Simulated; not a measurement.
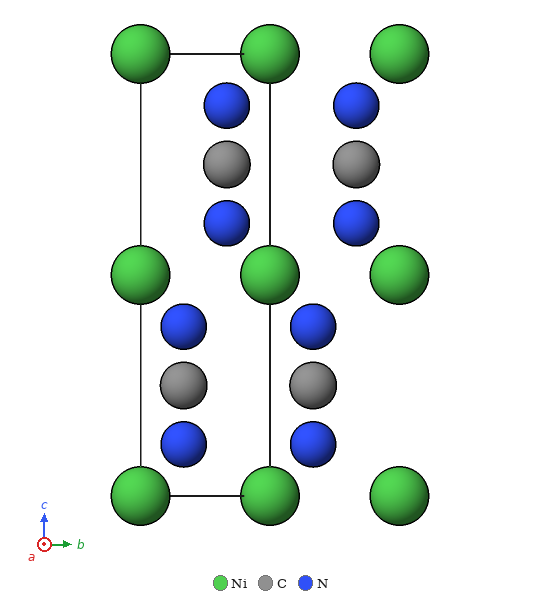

Projection along an edge of the hexagonal mesh, stacking direction c upwards. Every atom sits on one of the three columns of the mesh; call them A, B, C in the order in which they first turn up. The sequence starts with the first layer at or above the cell's origin.

System NiCN₂ (space group P6_3/mmc, No. 194); source of the atomic positions: a calculation's input that goes back to an entry of the Crystallography Open Database (an earlier step may have relaxed or displaced it).

> Give the sequence of layers in one repeat, with element and column.

Ni(A) – N(B) – C(B) – N(B) – Ni(A) – N(C) – C(C) – N(C) (eight layers in 9.29 Å).

> How are the N layers alone stacked?

N layers alone: BBCC, a sequence in which some neighbouring layers lie directly above each other.

> Which positions between or in the N layers do the other atoms fill?

C: two linear sites; Ni: two octahedral sites (per hexagonal cell).

Timing: the run behind this (8 atoms in its input, 2 SCF iterations) took 1.8 min (wall time) on 2 threads of Arm Neoverse V1. The host was shared with other jobs. The program was a development build.
